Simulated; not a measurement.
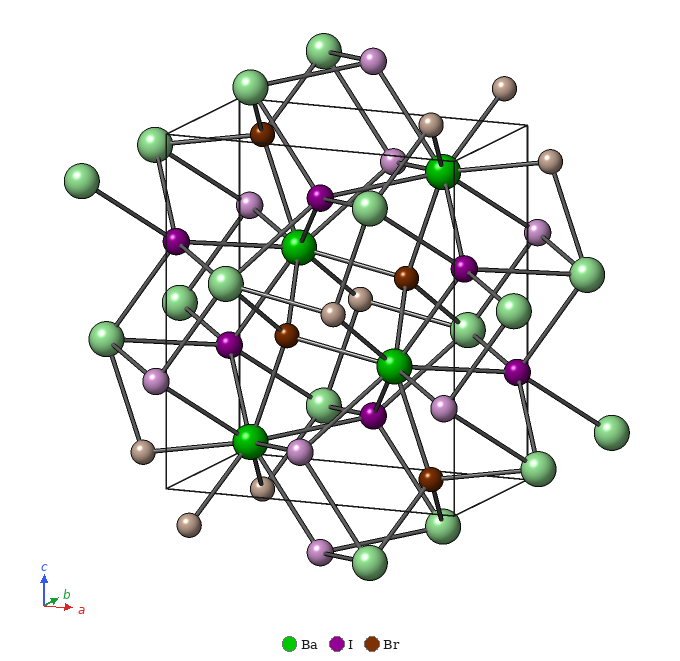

This ball-and-stick model is shown slightly off an axis. One conventional unit cell is framed, with atoms on its boundary repeated. Every bond is drawn to its end, so some atoms lie outside the box, in fainter colours.

BaIBr, space group Pnma (No. 62), a = 8.783 Å, b = 5.110 Å, c = 10.146 Å, α = 90.00°, β = 90.00°, γ = 90.00°. The initial geometry was a structure listed in the Materials Project. Earlier steps of the study may have refined or changed the cell and positions. A calculation with the program used it as input.

This one geometry was computed with an electronic-structure code (DFT, plane waves, PAW) at four levels of theory: LC-wPBE, r2SCAN, PBE and LDA. It was relaxed beforehand with r2SCAN.

### Which level gives the highest pressure at this volume, and what does that say about its equilibrium volume?

Highest: r2SCAN (0.0 GPa) and PBE (0.3 GPa), which points to the largest equilibrium volume. Lowest, with the smallest volume: LDA (-2.8 GPa). Levels within 0.5 GPa of each other can't be told apart.

### How does the band gap change with the level of theory?

LDA: a gap of 3.34 eV, direct; PBE: a gap of 3.52 eV, direct; r2SCAN: a gap of 3.98 eV, direct; LC-wPBE: a gap of 9.34 eV, direct.

### Collect the results in a table.

| level | cutoff (eV) | k-mesh of the run's cell | gap (eV) | pressure (GPa) |
| --- | --- | --- | --- | --- |
| LC-wPBE | 420 | 2×4×2 | 9.34 | -0.5 |
| r2SCAN | 500 | 4×6×4 | 3.98 | 0.0 |
| PBE | 420 | 4×6×4 | 3.52 | 0.3 |
| LDA | 420 | 4×6×4 | 3.34 | -2.8 |

Gaps are taken on the k-mesh or band path of each run.

Wall time of the runs with 12 atoms in the input: LDA single point, 38 s; PBE band structure, 56 s; r2SCAN single point, 58 s; LC-wPBE single point, 6.3 min. They ran on 4 threads of Intel Xeon Platinum 8259CL (Skylake/Cascade Lake). Launch command: `dft run input.yaml --threads 4 --pin off --max-ram 7372MiB --backend cpu --events-out ev --progress --plain --runs-dir out`. Each time covers all that its run computed. The hosts were shared, and the program was a development build.
